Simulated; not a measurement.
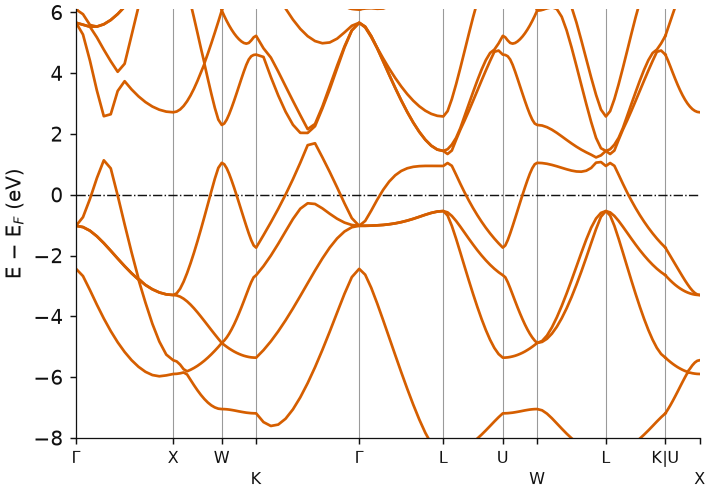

Band structure of rocksalt SnAs, space group Fm-3m, 2 atoms in the primitive cell (cubic a = 5.681 Å). PBEsol, built-in PAW, no spin polarisation, no spin-orbit coupling, 8×8×8 k mesh, 420 eV cutoff, Fermi-Dirac smearing of 0.05 eV. Energies are counted from the Fermi level.

A metal: 1 band crosses the Fermi level along this path. Bands cross the Fermi level on Γ–X, X–W, W–K, K–Γ, Γ–L, L–U, U–W and L–K, and not on W–L and U–X. At U the nearest levels lie 1.74 eV below and 4.61 eV above the Fermi level.

Spin-orbit coupling is left out, which matters for Sn and As. The PAW data sets were made with another functional.

The PBEsol band structure behind this (2 atoms in its input) took 3.1 s of wall time on 2 threads of Arm Neoverse V2, with a peak memory of 0.34 GiB. The host was shared with other jobs. The program was a development build.
